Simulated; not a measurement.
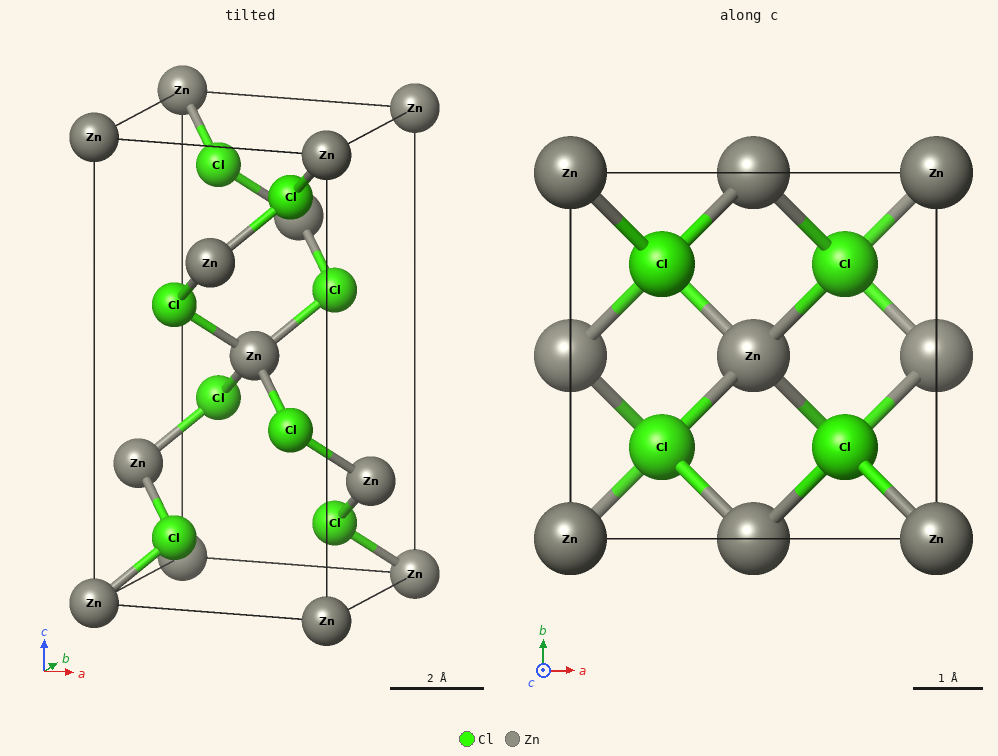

A ball-and-stick rendering, viewed slightly off an axis and along the c axis. Atoms at the boundary of the conventional unit cell (the box) are drawn once for each face, edge or corner they touch. Cell: a = 5.38 Å, b = 5.38 Å, c = 10.29 Å, α = 90.00°, β = 90.00°, γ = 90.00°.

Shown is a structure as deposited in the Crystallography Open Database, scaled to 99.0 % of the listed volume, as it stood before any relaxation. A calculation with the program used it as input.

What can be read from this drawing?

Its composition is ZnCl₂. The atoms follow space group I-42d (No. 122); the Bravais lattice is body-centred tetragonal. Atoms per cell: 12 (4 Zn, 8 Cl). Around each Cl lie two Zn in a bent arrangement at about 2.3 Å. The neighbours of Zn are four Cl in a tetrahedral arrangement at about 2.3 Å. The bonds build a three-dimensional framework.

Calculation details: DFT, PAW plane waves, PBEsol; 420 eV cutoff, k-points about 0.24 Å⁻¹ apart, Fermi-Dirac smearing of 0.1 eV, no spin polarisation.

Metal or not?

An insulator at this level, with a gap of 3.80 eV on the k-mesh.

What charge does Bader's analysis assign to each element?

Zn +1.08 e; Cl -0.54 e.

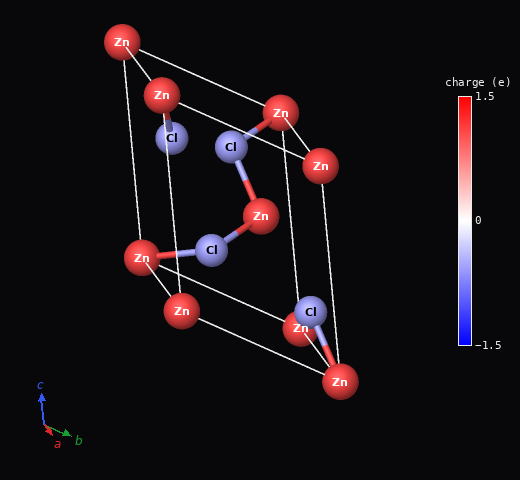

The atoms coloured by those charges. The run's cell of 6 atoms is drawn in a reduced setting, so axes and origin can differ from the first picture.

Has the structure come to rest?

No. The largest force is 0.34 eV/Å, on Cl. The pressure is -1.4 GPa, so the cell would contract.

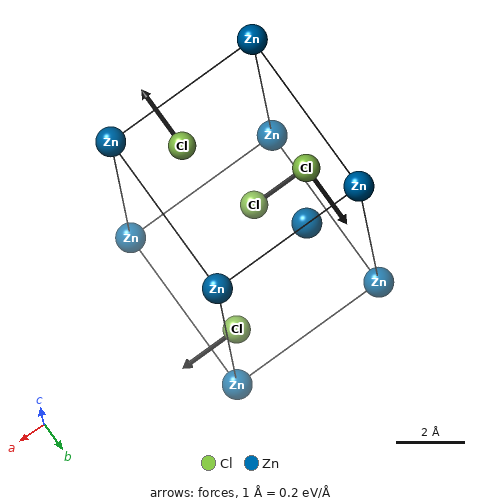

The forces as arrows. The run's cell of 6 atoms is drawn in a reduced setting, so axes and origin can differ from the first picture.

Run time: the run behind this (6 atoms in its input) took 73 s of wall time on one thread (processor not recorded). The program was a development build.
